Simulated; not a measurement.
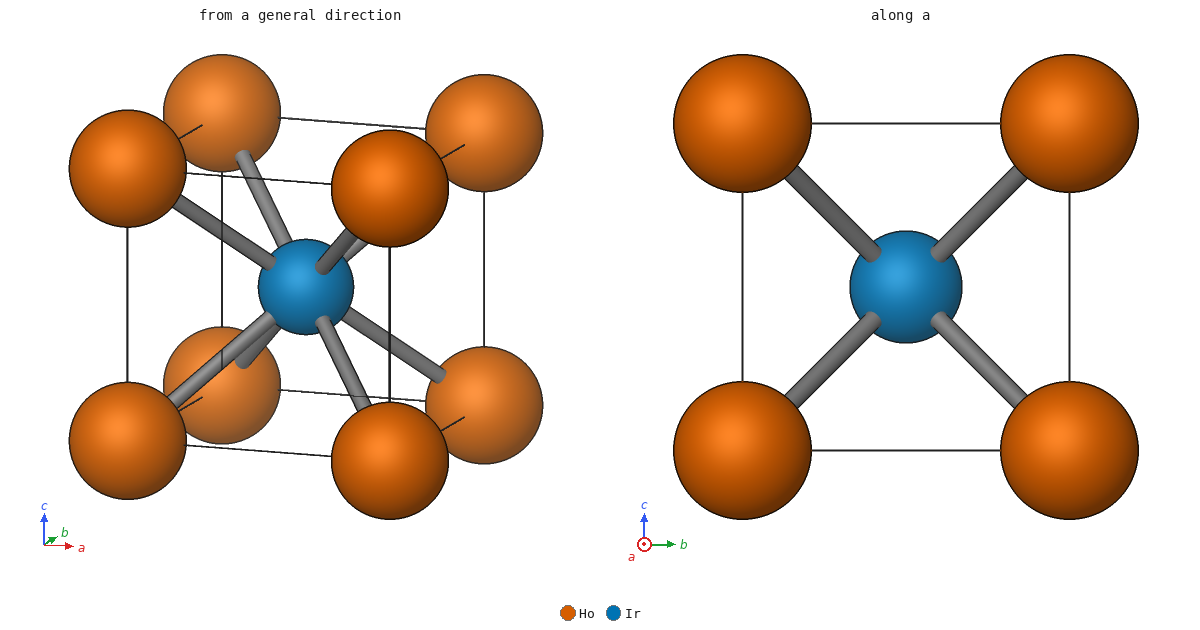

Crystal structure, ball-and-stick style, seen from a general direction and along the a axis. The parallelepiped is the conventional unit cell.

Read off the composition.

Answer. HoIr. The cell holds 1 Ho, 1 Ir, counting shared atoms by their share.

What kind of lattice is this?

Answer. Primitive cubic.

Name the space group.

Answer. Pm-3m (No. 221), with Ho on 1a and Ir on 1b.

Structure type?

Answer. Caesium chloride (CsCl, B2) type.

Is the bonded network molecular, chain-like, layered or three-dimensional?

Answer. The bonds build a three-dimensional framework.

Provenance: a structure as deposited in the Crystallography Open Database. Earlier steps of the study may have refined or changed the cell and positions. A calculation with the program used it as input.

At this level of theory the cell isn't at rest (stretched, at -8 GPa), so its distances can differ from those at equilibrium, the more so the softer the solid.

The run behind this (2 atoms in its input) took 82 s (wall time) on one thread (processor not recorded). The program was a development build.
